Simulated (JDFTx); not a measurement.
## Energy of BN along an even scaling of the cell

System: BN (2 atoms in the cell).
Method: Kohn-Sham DFT of a periodic cell, PBEsol, PseudoDojo-SR-PBEsol-0.4.1-standard, no spin polarisation (JDFTx 1.7.0 (patched build)).

The 7 runs differ only in the geometry, by an even scaling of the cell at fixed fractional positions. The structure derives from a Materials Project entry.

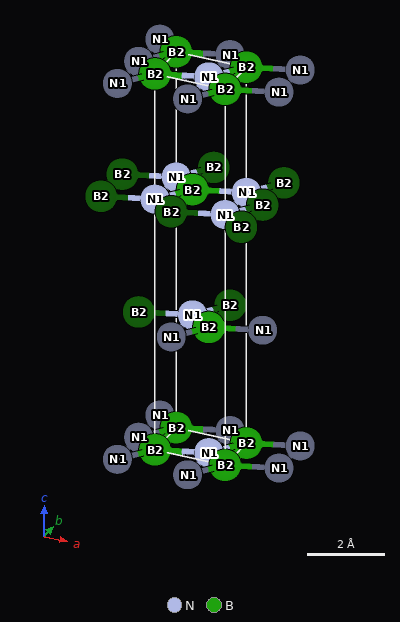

Figure 1. The structure of run 4 (ball-and-stick view of the cell 3 times as large as that of the calculation, set on its symmetry axes, seen slightly off an axis; neighbours outside the cell are drawn fainter; atoms are numbered from 1 in the order of the input).

### Input of run 4
```
lattice \
    2.3642775188    -2.3642775188     0.0000000000 \
    1.3650162619     1.3650162619    -2.7300325238 \
    6.3739222586     6.3739222586     6.3739222586
coords-type Lattice
ion N      0.6672382000     0.6672382000     0.6672382000 1
ion B      0.0003288000     0.0003288000     0.0003288000 1

ion-species pseudo/N.upf
ion-species pseudo/B.upf
elec-cutoff 42 336
elec-ex-corr gga-PBEsol
kpoint-folding 12 12 12
elec-smearing Fermi 0.0018374661
elec-n-bands 9
electronic-SCF nIterations 100 energyDiffThreshold 1e-09
electronic-minimize nIterations 30 energyDiffThreshold 1e-7
forces-output-coords Cartesian

dump-name run.$VAR
dump End Ecomponents EigStats BandEigs Kpoints Forces Stress
```

Command:
```bash
jdftx -c 1 -i BN.in -o BN.out
```

Lattice vectors (Å) and fractional positions of run 4:
```
   1.251122    0.722335    3.372934
  -1.251122    0.722335    3.372934
   0.000000   -1.444671    3.372934
N   0.667238  0.667238  0.667238
B   0.000329  0.000329  0.000329
```

Run 5 differs from it as follows:
```diff
-    2.3642775188    -2.3642775188     0.0000000000 \
-    1.3650162619     1.3650162619    -2.7300325238 \
-    6.3739222586     6.3739222586     6.3739222586
+    2.3799354421    -2.3799354421     0.0000000000 \
+    1.3740563681     1.3740563681    -2.7481127362 \
+    6.4161348944     6.4161348944     6.4161348944
```

### Results, with one run withheld

```csv
run,volume per atom (Å³),"free energy per atom, from the lowest run given (meV)",pressure (GPa),gap on the mesh (eV)
1,8.596,31.19,17.84,4.28
2,8.779,14.35,11.75,4.25
3,8.962,4.15,6.20,4.23
4,9.145,0.00,1.13,4.21
5,9.328,?,?,?
6,9.510,7.82,−7.72,4.16
7,9.693,18.86,−11.58,4.13
```

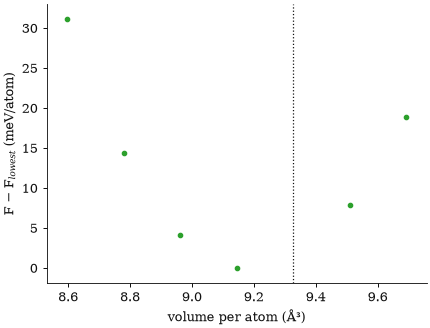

Figure 2. Free energy per atom of the runs given; the dotted line marks run 5.

Estimate the energy of run 5 from the others.

A cubic polynomial in V^(−2/3) (the Birch–Murnaghan form), fitted to the 6 runs given, misses them by at most 0.01 meV per atom. With x = V^(−2/3) − 0.22941 Å⁻², it reads F = 0.48125 + 857.03 x + 2.9426e+05 x² − 2.898e+05 x³ (meV per atom). At run 5 it gives 1.41 meV per atom, and the run itself gives 1.38. The slope of the fit gives a pressure −dF/dV of −3.50 GPa there, and the run prints −3.50 GPa. The fit has its minimum at 9.188 Å³ per atom, where V d²F/dV² gives 238 GPa. Cell shape and fractional positions are held, so this is the stiffness under even scaling; the relaxed bulk modulus wasn't computed and can be far lower in a crystal of layers, chains or molecules like this one. The gap on the mesh goes, without turning, from 4.28 eV in run 1 to 4.13 eV in run 7; run 5 has 4.18 eV. These are gaps of this functional on this mesh, which can miss the band edges; they aren't the measured gap.

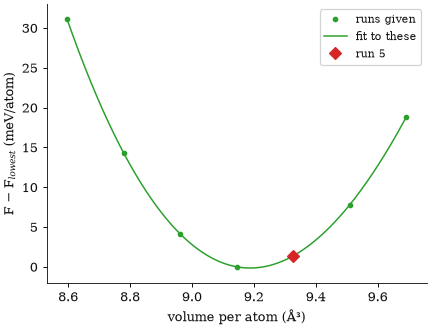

Figure 3. The fit and the withheld run.

### Some lines of the output (run 5)
```
[...]
unit cell volume = 125.891
     Etot =      -12.8927074551177370
        F =      -12.8927074551177423
	HOMO-LUMO gap: +0.153656
	Optical gap  : +0.169226 at state 38 ( [ +0.000000 +0.333333 -0.333333 ] spin 0 )
```

Run times: 7 timed runs behind this (PBEsol equation of state; inputs of 2 atoms) took 3.1 to 7.5 min of wall time each (median 5 min), on one thread of AMD EPYC 7R43 (Zen 3). The hosts were shared with other jobs.
